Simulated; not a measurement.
Cell and atoms:

```
CELL_PARAMETERS angstrom
4.80714 0.00000 0.00000
0.00000 8.26994 0.00000
0.00000 0.00000 8.56037
ATOMIC_POSITIONS crystal
Ti 0.50000 0.00000 0.50000
Ti 0.25000 0.25000 0.25000
Si 0.50000 0.33694 0.50000
Si 0.50000 0.66306 0.50000
Si 0.25000 0.58694 0.25000
Si 0.25000 0.91306 0.25000
Ti 0.50000 0.50000 0.00000
Ti 0.25000 0.75000 0.75000
Si 0.50000 0.83694 0.00000
Si 0.50000 0.16306 0.00000
Si 0.25000 0.08694 0.75000
Si 0.25000 0.41306 0.75000
Ti 0.00000 0.00000 0.00000
Ti 0.75000 0.25000 0.75000
Si 0.00000 0.33694 0.00000
Si 0.00000 0.66306 0.00000
Si 0.75000 0.58694 0.75000
Si 0.75000 0.91306 0.75000
Ti 0.00000 0.50000 0.50000
Ti 0.75000 0.75000 0.25000
Si 0.00000 0.83694 0.50000
Si 0.00000 0.16306 0.50000
Si 0.75000 0.08694 0.25000
Si 0.75000 0.41306 0.25000
```

Give a crystallographic description of this input.

The formula is TiSi2. It is face-centred orthorhombic, space group Fddd (No. 70). Cell content: 8 Ti, 16 Si, that is 8 formula units. Within bonding distance, the neighbour counts come to Ti 10 and Si 7. Some metal-metal contacts may not be counted.

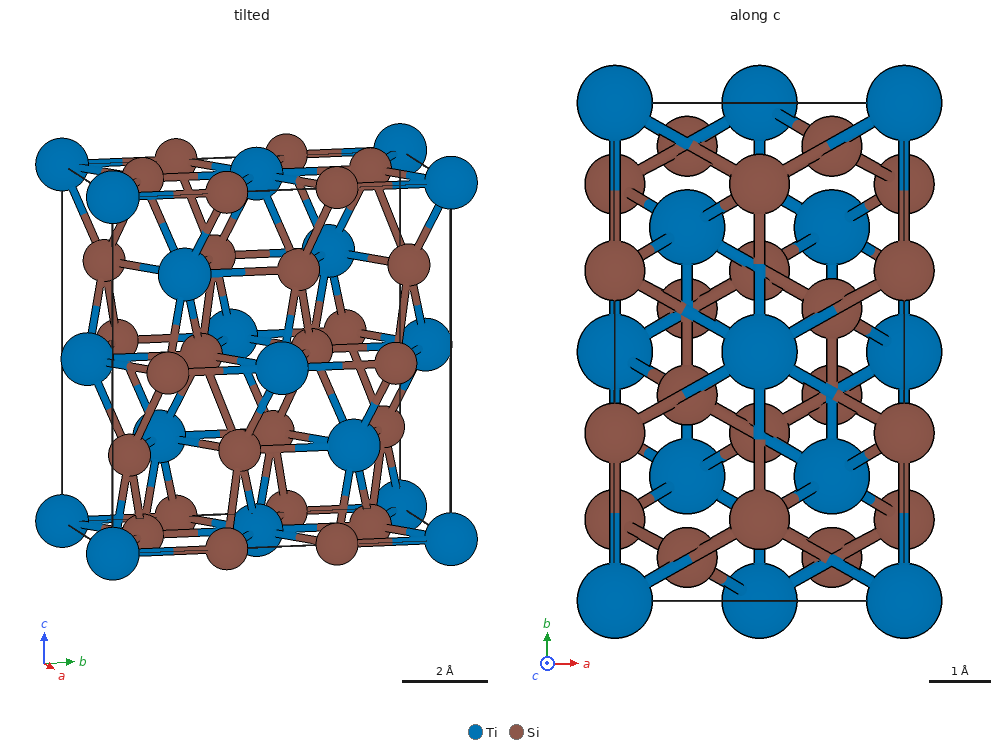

The image is a ball-and-stick drawing of a crystal, viewed slightly off an axis and along the c axis. Lines trace the edges of the conventional unit cell. Colours: titanium blue, silicon brown.

The structure was taken from a structure based on an entry of the Materials Project. Earlier steps of the study may have refined or changed the cell and positions. The program was used for an electronic-structure calculation on it.

Run time: the PBE single point behind this (6 atoms in its input) took 3.1 s of wall time on 4 threads of Arm Neoverse V2, with a peak memory of 0.49 GiB. Launch command: `dft run input.yaml --threads 4 --pin off --max-ram 8192MiB --backend cpu --events-out ev --progress --plain --runs-dir out`. The host was shared, and the program was a development build.
